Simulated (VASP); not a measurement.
## What a change does: geometry relaxation on HgTe

System: HgTe (F-43m, 2 atoms in the cell).
Method of run A: Kohn-Sham DFT of a periodic cell, optB88-vdW, VASP PAW PBE potentials, recommended, no spin polarisation (VASP 6.6.1).

The structure derives from an entry of the Crystallography Open Database. 

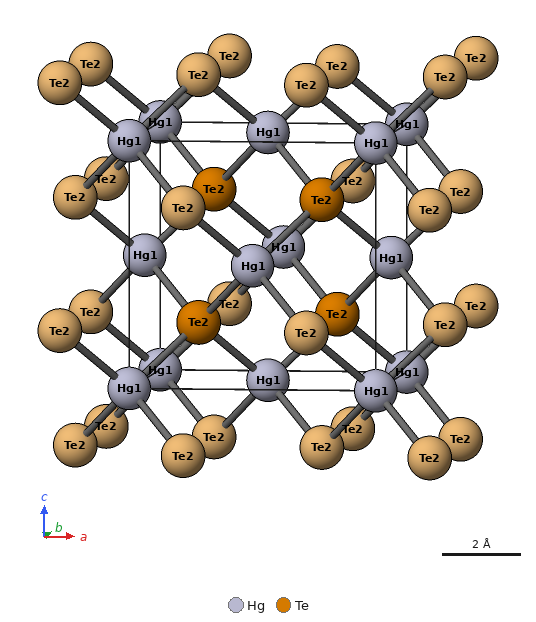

Figure 1. The starting structure (ball-and-stick view of the cell 4 times as large as that of the calculation, set on its symmetry axes, seen at an oblique angle; neighbours outside the cell are drawn fainter; atoms are numbered from 1 in the order of the input).

**INCAR, run A**
```
PREC = Accurate
ENCUT = 600
EDIFF = 1E-6
ISMEAR = -1
SIGMA = 0.05
LREAL = False
LASPH = True
NELM = 80
ALGO = Normal
ISIF = 3
LWAVE = False
LCHARG = False
GGA = BO
LUSE_VDW = True
AGGAC = 0.0
PARAM1 = 0.1833333333
PARAM2 = 0.22
IBRION = 2
NSW = 60
EDIFFG = -0.02
```

**KPOINTS, run A**
```
Automatic mesh
0
Gamma
  7 7 7
```

**POSCAR, run A**
```
HgTe
1.0
    0.0000000000      3.2145000000      3.2145000000
    3.2145000000      0.0000000000      3.2145000000
    3.2145000000      3.2145000000      0.0000000000
Hg Te
1 1
Direct
    0.0000000000      0.0000000000      0.0000000000
    0.7500000000      0.7500000000      0.7500000000
```

Launched with:
```bash
cat potpaw_PBE.64/Hg/POTCAR potpaw_PBE.64/Te/POTCAR > POTCAR
mpirun -np 1 vasp_std > vasp.out
```

Hardware: 1 thread of Intel Xeon (Granite Rapids), 64 GiB of memory available, shared host.

**OSZICAR and lines of OUTCAR (run A)**
```
N       E                     dE             d eps       ncg     rms          rms(c)
DAV:   1     0.120885851891E+03    0.12089E+03   -0.88886E+03   520   0.135E+03
DAV:   2     0.588799600027E+01   -0.11500E+03   -0.10879E+03   550   0.281E+02
DAV:   3     0.102975943507E+01   -0.48582E+01   -0.48215E+01   650   0.600E+01
DAV:   4     0.980179215914E+00   -0.49580E-01   -0.49562E-01   684   0.548E+00
DAV:   5     0.979945462235E+00   -0.23375E-03   -0.23375E-03   635   0.315E-01    0.787E+00
DAV:   6     0.119621473015E+01    0.21627E+00   -0.51636E-01   580   0.106E+01    0.624E+00
DAV:   7     0.120402033134E+01    0.78056E-02   -0.11908E-01   590   0.272E+00    0.216E+00
[...]
       N       E                     dE             d eps       ncg     rms          rms(c)
DAV:   1     0.912474920262E+00   -0.21810E+00   -0.42100E+00   565   0.243E+01    0.310E+00
DAV:   2     0.110129630797E+01    0.18882E+00   -0.52484E-01   550   0.107E+01    0.945E-01
DAV:   3     0.111825460580E+01    0.16958E-01   -0.57383E-02   535   0.215E+00    0.918E-01
DAV:   4     0.112054869487E+01    0.22941E-02   -0.57542E-03   550   0.656E-01    0.174E-01
DAV:   5     0.112074626124E+01    0.19757E-03   -0.80181E-04   545   0.359E-01    0.169E-01
DAV:   6     0.112074003373E+01   -0.62275E-05   -0.17604E-04   530   0.135E-01    0.673E-02
DAV:   7     0.112074836510E+01    0.83314E-05   -0.21012E-05   545   0.545E-02    0.152E-02
DAV:   8     0.112074805715E+01   -0.30795E-06   -0.14174E-06   370   0.118E-02
   3 F= 0.11207481E+01 E0= 0.11211520E+01  d E =-.842711E-01
[... from OUTCAR:]
  free energy    TOTEN  =         1.12074806 eV
  energy without entropy =        1.12155585  energy(sigma->0) =        1.12115195
 E-fermi :   2.1985     XC(G=0):  -8.5564     alpha+bet : -7.0438
  free  energy   TOTEN  =         1.1207480571 eV
  energy  without entropy=        1.1215558521  energy(sigma->0) =        1.12115195
```

The input of run B differs as follows (lines with − go, lines with + come):
```diff
-NELM = 80
-ALGO = Normal
+NELM = 60
+ALGO = Fast
-GGA = BO
+GGA = MK
-PARAM1 = 0.1833333333
-PARAM2 = 0.22
+PARAM1 = 0.1234
+PARAM2 = 1.0
-Automatic mesh
+regular mesh
```

What does this change do to the results?

The total energies belong to different methods, so their difference says nothing on which is more stable or more accurate. The volume per atom goes from 36.54 to 35.71 Å³. The SCF takes 31 iterations over all geometry steps against 30.

**OSZICAR and lines of OUTCAR (run B)**
```
N       E                     dE             d eps       ncg     rms          rms(c)
DAV:   1     0.120413347939E+03    0.12041E+03   -0.88845E+03   520   0.135E+03
DAV:   2     0.565500176341E+01   -0.11476E+03   -0.10851E+03   550   0.280E+02
DAV:   3     0.824335692614E+00   -0.48307E+01   -0.47931E+01   650   0.598E+01
DAV:   4     0.775543675229E+00   -0.48792E-01   -0.48775E-01   684   0.543E+00
DAV:   5     0.775317143003E+00   -0.22653E-03   -0.22653E-03   635   0.309E-01    0.786E+00
RMM:   6     0.987598443671E+00    0.21228E+00   -0.53544E-01   520   0.595E+00    0.587E+00
RMM:   7     0.996929704785E+00    0.93313E-02   -0.95159E-02   520   0.176E+00    0.218E+00
[...]
DAV:   1     0.825493288719E+00   -0.13015E+00   -0.25060E+00   570   0.191E+01    0.245E+00
RMM:   2     0.938084142028E+00    0.11259E+00   -0.29872E-01   520   0.594E+00    0.833E-01
RMM:   3     0.948091329824E+00    0.10007E-01   -0.40823E-02   520   0.130E+00    0.730E-01
RMM:   4     0.949293546998E+00    0.12022E-02   -0.58192E-03   520   0.680E-01    0.114E-01
RMM:   5     0.949429491058E+00    0.13594E-03   -0.26982E-03   520   0.465E-01    0.169E-01
RMM:   6     0.949446851396E+00    0.17360E-04   -0.36573E-04   520   0.224E-01    0.248E-02
RMM:   7     0.949452696399E+00    0.58450E-05   -0.36215E-05   536   0.489E-02    0.427E-02
RMM:   8     0.949455701485E+00    0.30051E-05   -0.15474E-05   521   0.436E-02    0.126E-02
RMM:   9     0.949455231250E+00   -0.47024E-06   -0.18563E-06   336   0.125E-02
   3 F= 0.94945523E+00 E0= 0.94984112E+00  d E =-.489548E-01
[... from OUTCAR:]
  free energy    TOTEN  =         0.94945523 eV
  energy without entropy =        0.95022701  energy(sigma->0) =        0.94984112
 E-fermi :   2.4689     XC(G=0):  -8.6251     alpha+bet : -7.2082
  free  energy   TOTEN  =         0.9494552313 eV
  energy  without entropy=        0.9502270057  energy(sigma->0) =        0.94984112
```

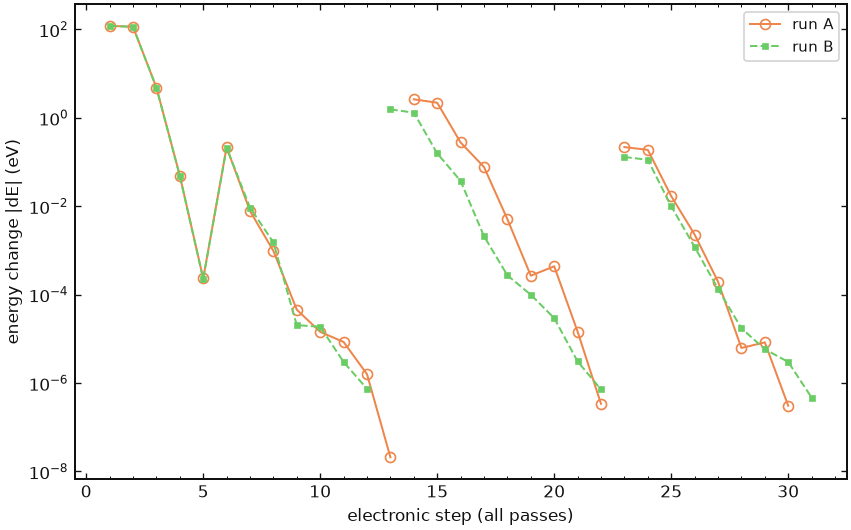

Figure 2. Convergence of the two runs: energy change |dE| against the electronic step. A break in a curve parts two SCF passes. Run A takes 30 steps in all, and run B takes 31.

**The two runs side by side**

```tsv
quantity	run A	run B
outcome	converged	converged
free energy per atom (eV)	0.5604	0.4747
energy per atom, smearing taken to zero (eV)	0.5606	0.4749
gap on the mesh (eV)	0.00	0.00
pressure (GPa)	0.01	0.01
volume per atom (Å³)	36.54	35.71
largest force (eV/Å)	0.000	0.000
SCF iterations	30	31
irreducible k-points	20	20
```

For both runs: Spin–orbit coupling is left out, which matters for Hg. The volume changed by more than 5 % on the plane waves of the start, so the result carries a basis error; a second relaxation from the end is advised.

Timing: of two timed runs behind this (inputs of 2 atoms), the shorter took 2.4 min of wall time and the longer 2.6 min, on one MPI rank of Intel Xeon 6975P-C (Granite Rapids). Among them: optB88-vdW cell relaxation, 2.6 min. The machines were shared with other jobs.
